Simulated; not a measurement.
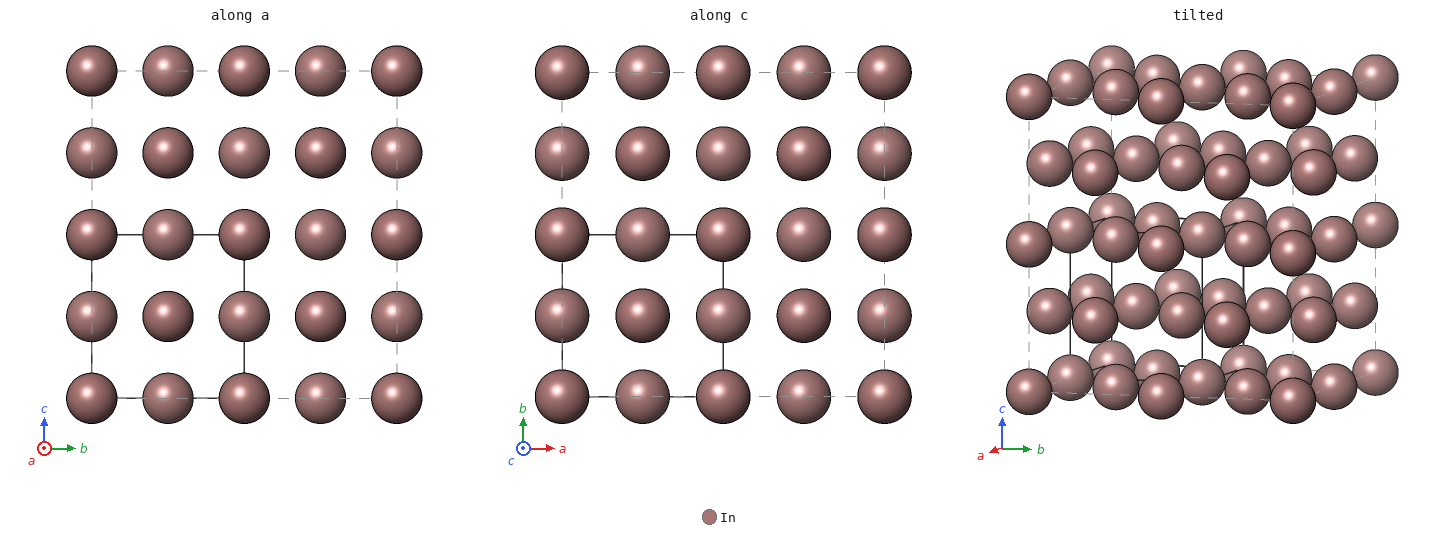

View along the a axis, along the c axis and slightly off an axis, drawn as a spheres-only model. One drawn cell (a repeat of the simulation cell) is drawn solid; the view covers 2×2×2 cells. Cell: a = 4.588 Å, b = 4.611 Å, c = 4.948 Å, α = 90.00°, β = 90.00°, γ = 90.00°.

The element is indium. Strictly the space group is Fmmm (No. 69, within 0.01 Å). It is a distorted form of a face-centred cubic structure, space group Fm-3m (No. 225) within 0.45 Å: face-centred cubic (Cu type). The cell holds four atoms. Each In atom has twelve In in a cuboctahedral arrangement at about 3.3 to 3.4 Å around it.

Origin of the cell: a structure as deposited in the Crystallography Open Database. The cell was then strained or its atoms displaced on purpose. It was run through an electronic-structure code as a DFT input.

Timing: the PBE single point behind this needed 28 s on one thread of Arm Neoverse V1, with a peak memory of 0.57 GiB. The host was shared, and the program was a development build.
